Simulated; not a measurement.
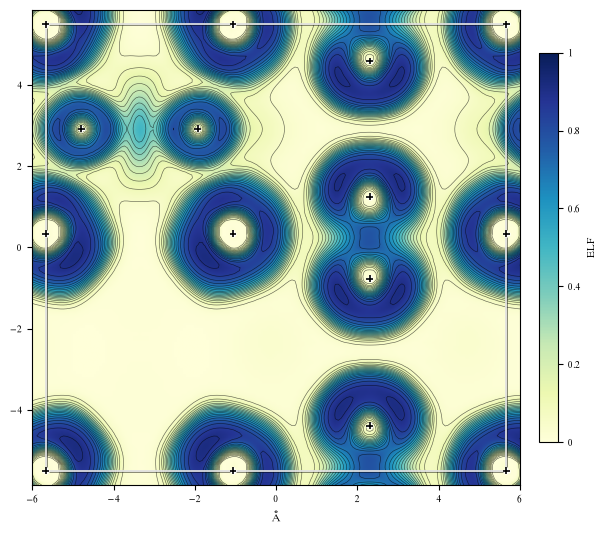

The electron localisation function on a plane through atoms (crosses mark nuclei in the plane).

These are results of an electronic-structure code, DFT PBE+D3(BJ), scalar-relativistic, plane waves, PAW, not measurements.

Candidates:
A. HfS$_{2}$, a = 3.61 Å, b = 3.61 Å, c = 5.77 Å, α = 90.00°, β = 90.00°, γ = 120.00°. Space group P-3m1; a cell that goes back to a database of computed crystals (as listed there, or changed since), not necessarily the ambient phase.
B. NbS$_{2}$Br$_{2}$, a = 6.55 Å, b = 11.33 Å, c = 6.86 Å, α = 90.00°, β = 110.20°, γ = 90.00°. Space group C2/m; a cell that goes back to a database of computed crystals (as listed there, or changed since), not necessarily the ambient phase.

Question: Which candidate gave the map?

Answer: Candidate B: NbS$_{2}$Br$_{2}$ on the (101) plane of the conventional cell, which holds Nb, S and Br. S–S (2.02 Å): the ELF peaks at about 0.75 between the atoms (localised, covalent bonding). Nb–Br (2.72 Å): the ELF is about 0.45 at the midpoint.

Timing: of two timed runs behind this (PBE+D3(BJ) cell relaxation; inputs of 3 to 10 atoms), the shorter needed 49 s of wall time and the longer 69 s, on 1 to 2 threads of Arm Neoverse V1 or Arm Neoverse V2. The hosts were shared with other jobs. The program was a development build.
